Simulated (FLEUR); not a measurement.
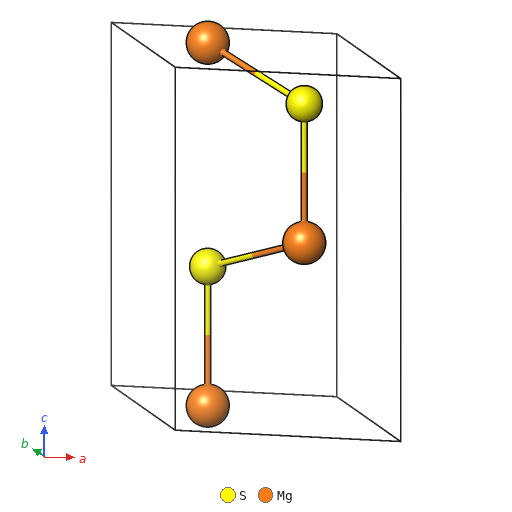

System: MgS, space group P6_3mc (No. 186). The picture shows the conventional cell.

The given structure:
```xyz
4
Lattice="4.0346 0.0000 0.0000 -2.0173 3.4941 0.0000 0.0000 0.0000 6.4323" Properties=species:S:1:pos:R:3 pbc="T T T"
S     2.0173    1.1647    5.6556
S     0.0000    2.3294    2.4394
Mg    0.0000    2.3294    6.4050
Mg    2.0173    1.1647    3.1888
```

Calculation (FLEUR MaX-R8.1 (later development tree)): all-electron LAPW DFT, no spin polarisation; energies at scaled volumes of the given cell, shape and fractions fixed, counted from the fit's minimum, third-order Birch-Murnaghan fit. Level: r2SCAN.

| setting | value |
| --- | --- |
| k mesh | 8×8×4 |
| occupations | Fermi–Dirac |
| smearing width | 0.05 eV |
| potentials | all electron |
| program settings | basis FLAPW, kmax 4.71 1/bohr |

Predict the energy against volume. The volume takes the values 21.31, 21.76, 22.67, 23.58, 24.03 Å³/atom.

A third-order Birch–Murnaghan fit gives V0 = 22.69 Å³/atom, B0 = 60.3 GPa and B′ = 3.8. The energy is 17.54 meV/atom at volume 21.31 Å³/atom and 13.52 meV/atom at 24.03 Å³/atom; the lowest computed point is at volume 22.67 Å³/atom (0.01 meV/atom), and no other minimum shows among the points.

| volume (Å³/atom) | energy (meV/atom) |
| --- | --- |
| 21.31 | 17.54 |
| 21.76 | 7.66 |
| 22.67 | 0.01 |
| 23.58 | 6.07 |
| 24.03 | 13.52 |

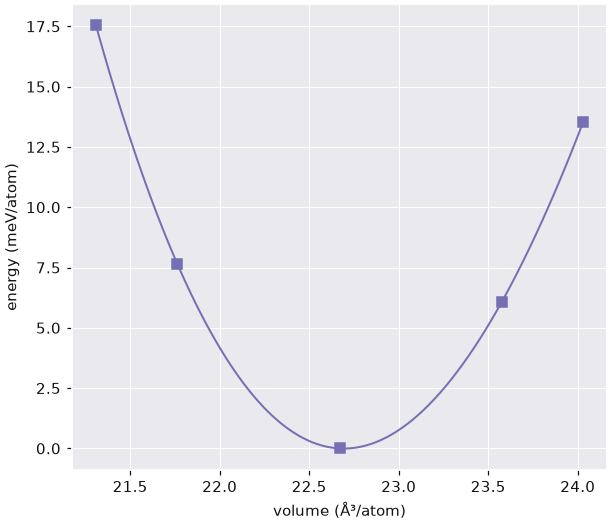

Note: the atomic fractions, and in a volume scan the shape, are frozen while scaling, which makes layered, chain and framework solids too stiff.
